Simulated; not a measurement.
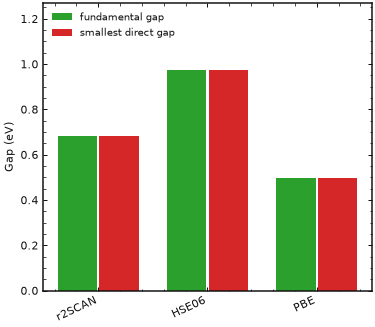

Gaps of GeSe, space group Pnma (No. 62), 8 atoms in the cell, hydrostatic strain −3.0%, at several levels of theory on one cell (plane waves and PAW; edges over the mesh and the special points).

How does the gap depend on the level, and does its kind change?

Answer. In rising order: PBE 0.49 eV, r2SCAN 0.68 eV and HSE06 0.98 eV. It is direct at every level.

Timing: 3 timed runs behind this took 10 to 57 s of wall time each, on 2 threads of AMD EPYC 7R13 (Zen 3), plus one NVIDIA H100 GPU for one of the runs. Shared hosts; development build.
